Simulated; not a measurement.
Consider BP.

Input file:

```
crystal:
  lattice:
    - [3.113791668, 0.0, 0.0]
    - [-1.556895834, 2.6966226866, 0.0]
    - [0.0, 0.0, 5.1704183772]
  atoms:
    - { symbol: B, position: [0.6666666667, 0.3333333333, 0.5006221136] }
    - { symbol: B, position: [0.3333333333, 0.6666666667, 0.0006221136] }
    - { symbol: P, position: [0.6666666667, 0.3333333333, 0.8743778864] }
    - { symbol: P, position: [0.3333333333, 0.6666666667, 0.3743778864] }
basis:
  ecutwfc: 420
kpoints:
  mp_grid: { grid: [12, 12, 8] }
hamiltonian:
  xc: lda
scf:
  occupations: { method: fixed }
output:
  forces: true
  stress: true
  eigenvalues: true
  write_density: true
  write_potential: true
  elf: true
  volumetric_format: npy
relax:
  adjacent_minimum: "off"
  f_tol: 0.001
  max_steps: 60
  cell: { stress_tol: 0.02, p_target: 8.0 }
```

Run with:

```sh
dft run input.yaml --threads 1 --pin off --max-ram 3072MiB --backend cpu --events-out ev --progress --plain --runs-dir out
```

Below, planes, directions and counts refer to the conventional cell (a = 3.11 Å, b = 3.11 Å, c = 5.17 Å, α = 90.00°, β = 90.00°, γ = 120.00°).

The fields are those of the relaxed geometry.

Space group P6₃mc; a cell that goes back to a database of computed crystals (as listed there, or changed since), not necessarily the ambient phase; computed pressure about 8 GPa in this cell.

These are results of DFT LDA, scalar-relativistic, plane waves, PAW, not measurements.

What can the converged valence pseudo-density and electron localisation function tell about the bonding?

Answer. B–P (1.93 Å): the density is about 0.92 e/Å³ at the midpoint; the ELF peaks at about 0.95 between the atoms: a covalent bond.

Does the calculation give a band gap?

Answer. It is gapped, with a Kohn–Sham gap of 0.59 eV at the computed k-points, an upper bound to the gap of this method.

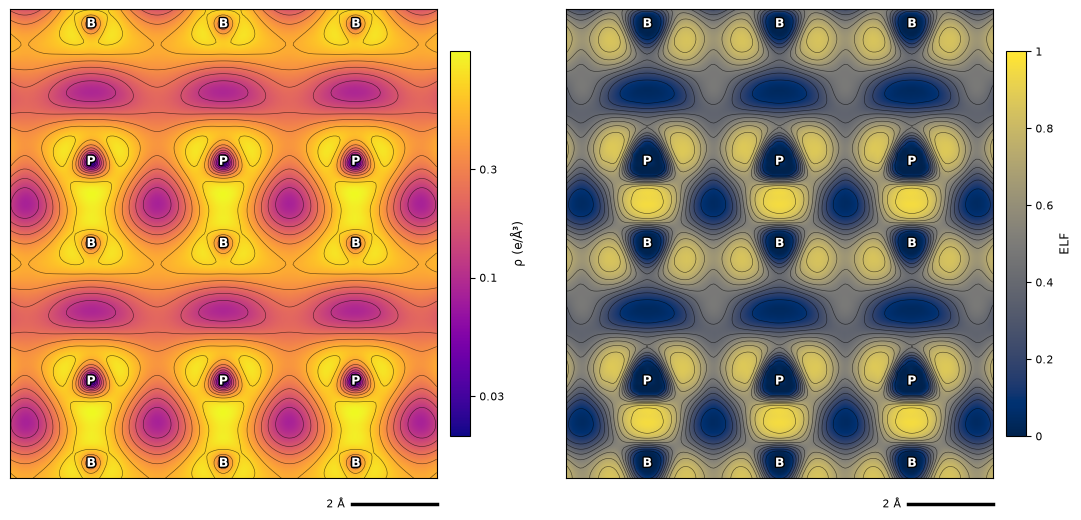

Computed valence pseudo-density and electron localisation function on the (100) plane of the conventional cell, in this order. Atoms just off the plane (B, 0.9 Å away and P, 0.9 Å away) can leave unmarked features too.

In a PAW calculation such maps are meaningful between the atoms, not at the nuclei.

The LDA cell relaxation behind this (4 atoms in its input) took 8.7 s of wall time on one thread of Intel Xeon Platinum 8488C (Sapphire Rapids), with a peak memory of 0.41 GiB. The host was shared, so the time is rough. The program was a development build.
